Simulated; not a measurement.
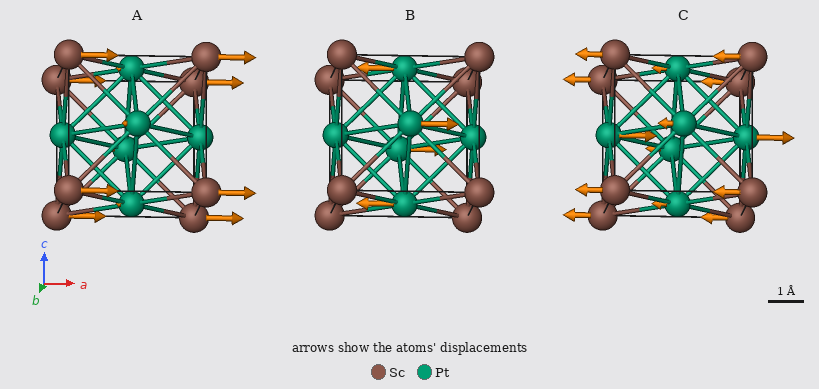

Three optical modes of crystalline ScPt₃ at the zone centre, in no order (one member of each degenerate set). Displacements are drawn as orange arrows; their common scale and sign are arbitrary. The picture is a ball-and-stick view of the cell of the calculation, seen from a free direction.

All numbers below come from an electronic-structure code, DFT PBEsol, scalar-relativistic, plane waves, PAW. (plane-wave cutoff 420 eV; k-point mesh 10 × 10 × 10; occupations fermi dirac; smearing width 0.15 eV; no spin polarisation)

The frequencies depend somewhat on the k-mesh and the smearing.

Rank the modes by frequency, softest first.

Answer. B (125 cm⁻¹), C (161 cm⁻¹), A (233 cm⁻¹). B, T₂u: The Sc atoms stay at rest; all motion is along a; atoms of one kind move against one another, with no net shift of their sublattice. C, T₁u: All motion is along a; the kinetic energy is shared as Pt 91 %, Sc 9 %. A, T₁u: All motion is along a; the kinetic energy is shared as Sc 84 %, Pt 16 %. The crystal is metallic in this run.

A run of the PBEsol phonon calculation behind this took 3.9 min of wall time on one thread of Arm Neoverse V1, with a peak memory of 1.7 GiB. The command was `dft run input.yaml --threads 1 --pin off --max-ram 3072MiB --backend cpu --events-out ev --progress --plain --runs-dir out`. The host was shared, and the program was a development build.
